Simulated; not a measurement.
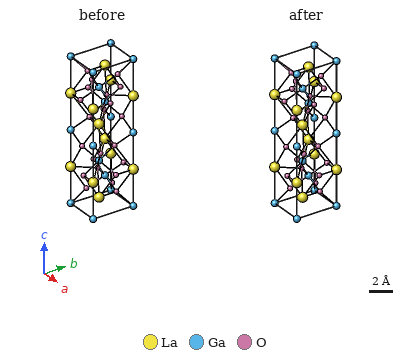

The structure of solid LaGaO3 (built on the database structure type) before (left) and after (right) a relaxation, at one scale.

The picture is a ball-and-stick view of the conventional cell (3 times the calculation's cell), seen slightly off an axis. Lengths and directions refer to the drawn axes.

Computed with DFT, PBEsol, plane waves, PAW.

Input file:
```yaml
crystal:
  lattice:
    - [2.797411944, 1.6150865389, 4.4867944981]
    - [-2.797411944, 1.6150865389, 4.4867944981]
    - [0.0, -3.2301730778, 4.4867944981]
  atoms:
    - { symbol: La, position: [0.25, 0.25, 0.25] }
    - { symbol: La, position: [0.75, 0.75, 0.75] }
    - { symbol: Ga, position: [0.0, 0.0, 0.0] }
    - { symbol: Ga, position: [0.5, 0.5, 0.5] }
    - { symbol: O, position: [0.75, 0.180853, 0.319147] }
    - { symbol: O, position: [0.319147, 0.75, 0.180853] }
    - { symbol: O, position: [0.180853, 0.319147, 0.75] }
    - { symbol: O, position: [0.25, 0.819147, 0.680853] }
    - { symbol: O, position: [0.819147, 0.680853, 0.25] }
    - { symbol: O, position: [0.680853, 0.25, 0.819147] }
kpoints:
  mp_grid: { grid: [6, 6, 6] }
hamiltonian:
  xc: pbesol
scf:
  occupations: { method: fermi_dirac, width: 0.03 }
relax:
  f_tol: 0.01
  cell: {}
  max_steps: 120
```

Command:
```bash
dft run input.yaml --threads 4 --pin off --max-ram 4608MiB --backend cpu --events-out ev --progress --plain --runs-dir out
```

**Describe what moved and what it gained.**

The largest moves relative to the cell, 0.021 Å, are those of O5, O6, O7, O8, O9 and O10. O10 goes along [1 1 0]. Ga and La stay in place. Cell: a = b 5.595 → 5.523 Å (−1.3 %), c 13.460 → 13.274 Å (−1.4 %). Volume −3.9 %. Some distances before and after: La1–O5 2.791 → 2.751 Å, Ga3–O10 2.004 → 1.974 Å, La1–O10 2.411 → 2.400 Å. The space group stays R-3c (No. 167). The energy falls by 10.2 meV per atom in 5 accepted moves (7 points after the start). Largest force component: 0.0092 eV/Å at the start, under 0.0001 eV/Å at the end. Pressure: −6.55 GPa at the start and −0.01 GPa at the end. At 2 points the geometry stayed and the basis and grid were re-selected for the new cell (energy shift of 1.6 meV per atom at most each time).

The PBEsol relaxation behind this (10 atoms in its input) took 44 s of wall time on 4 threads of AMD EPYC (Zen 3), with a peak memory of 0.66 GiB. The host was shared with other jobs. The program was a development build.
